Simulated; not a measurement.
The calculation's input:

```
crystal:
  lattice:
    - [4.71134027, 0.0, 0.0]
    - [0.0, 4.71134027, 0.0]
    - [0.0, 0.0, 7.64190701]
  atoms:
    - { symbol: La, position: [0.0, 0.0, 0.0] }
    - { symbol: In, position: [0.5, 0.5, 0.0] }
    - { symbol: In, position: [0.5, 0.0, 0.69223005] }
    - { symbol: In, position: [0.0, 0.5, 0.30776995] }
    - { symbol: In, position: [0.5, 0.0, 0.30776995] }
    - { symbol: In, position: [0.0, 0.5, 0.69223005] }
    - { symbol: Rh, position: [0.0, 0.0, 0.5] }
basis:
  ecutwfc: 500
  fft_grid_basis: typed
kpoints:
  mp_grid: { grid: [8, 8, 6] }
hamiltonian:
  xc: pbe
scf:
  occupations: { method: gaussian, width: 0.05 }
output:
  forces: true
  stress: true
  eigenvalues: true
  bader: true
  write_density: true
  volumetric_format: npy
  elf: true
```

Command:

```sh
dft run input.yaml --threads 2 --pin off --max-ram 4096MiB --backend cpu --events-out ev --progress --plain --runs-dir out
```

The picture shows the conventional cell (a = 4.71 Å, b = 4.71 Å, c = 7.64 Å, α = 90.00°, β = 90.00°, γ = 90.00°).

Space group P4/mmm. The cell comes from a database of computed structures, not from a measurement.

All numbers below come from DFT PBE, scalar-relativistic, plane waves, PAW.

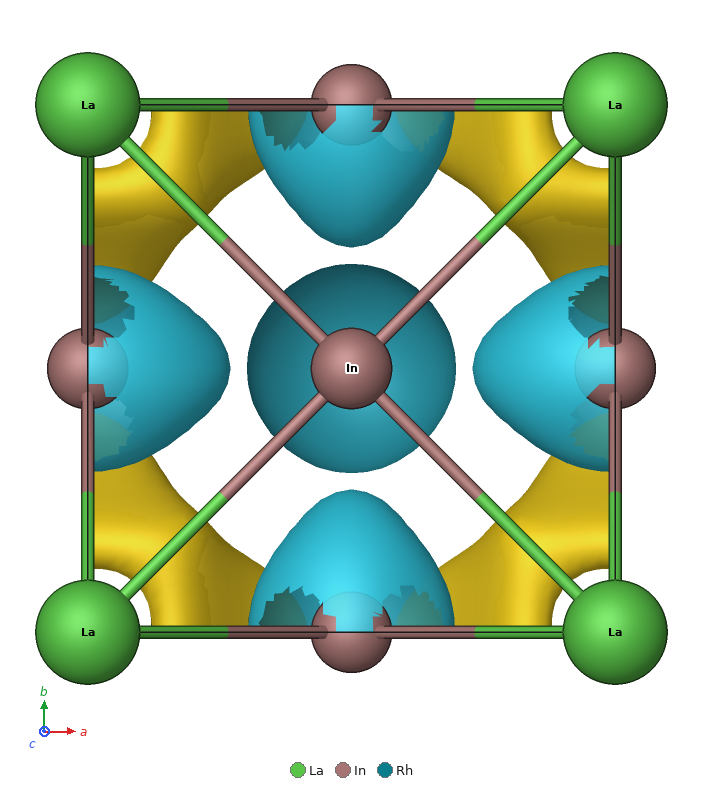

LaIn5Rh. Deformation density (self-consistent density less superposed neutral spherical atoms): yellow surfaces at +0.03 and cyan ones at −0.03 e/Å³, in the conventional cell seen along the c axis (the regions close to the nuclei are left out). Cores are masked to 1.0 Å (La), 0.9 Å (In) and 0.9 Å (Rh).

The plotted fields are those of the smooth pseudo-waves, so they aren't physical inside the PAW spheres.

**Describe the bonding charge.**

In–Rh (2.78 Å): Δρ is +0.05 e/Å³ at the midpoint.
- In–In (2.94 Å): Δρ is +0.02 e/Å³ at the midpoint.
- In–La (3.33 Å): Δρ is +0.006 e/Å³ at the midpoint.
- Over the whole cell, outside the masked cores, the largest gain, 0.05 e/Å³, lies 1.4 Å from a rhodium nucleus and 1.4 Å from an indium one, and the largest loss lies at the edge of the masked core of In.
- The rearranged charge, half the integral of |Δρ|, is about 0.21 e an atom.
- Bader charges: La +1.13, In −0.40 to +0.05 and Rh −0.94 e. Among metals such charges hang on how the charge between the atoms is shared out.

The run behind this (7 atoms in its input) took 48 s of wall time on 2 threads of AMD EPYC 7R43 (Zen 3), with a peak memory of 0.91 GiB. The host was shared, so the time is rough. The program was a development build.
